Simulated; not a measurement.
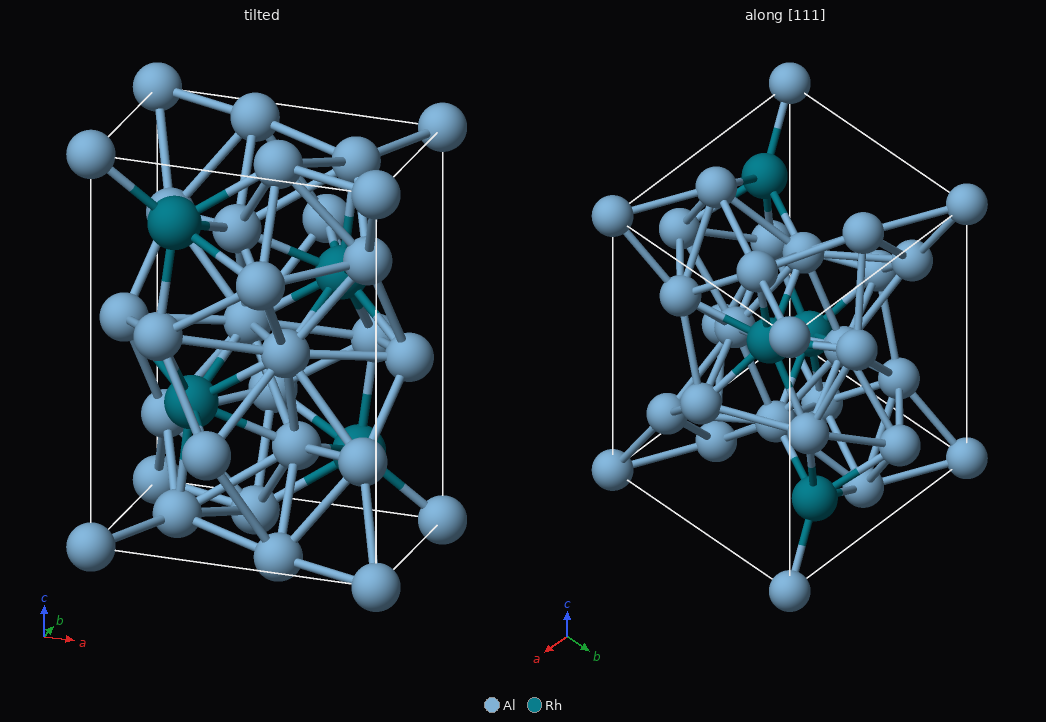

The figure gives a ball-and-stick picture of the atoms, viewed slightly off an axis and along [111]. The edges of the conventional unit cell are marked. Cell: a = 6.363 Å, b = 6.461 Å, c = 8.747 Å, α = 90.00°, β = 95.05°, γ = 90.00°.

Caption:

- The stoichiometry is Al9Rh2.
- It is primitive monoclinic, space group P2_1/c (No. 14).
- Content of the cell: 18 Al, 4 Rh (Z = 2).
- Taking every contact within bonding distance, one finds Al 9 to 12 (mean 10.0) and Rh 9.

It goes back to a structure listed in the Materials Project. The picture shows the end point of a geometry optimisation with DFT PBE, scalar-relativistic, plane waves, PAW.

The PBE cell relaxation behind this (22 atoms in its input) needed 6.1 min on 4 threads of Intel Xeon Platinum 8259CL (Skylake/Cascade Lake), with a peak memory of 2.2 GiB. The host was shared with other jobs. The program was a development build.
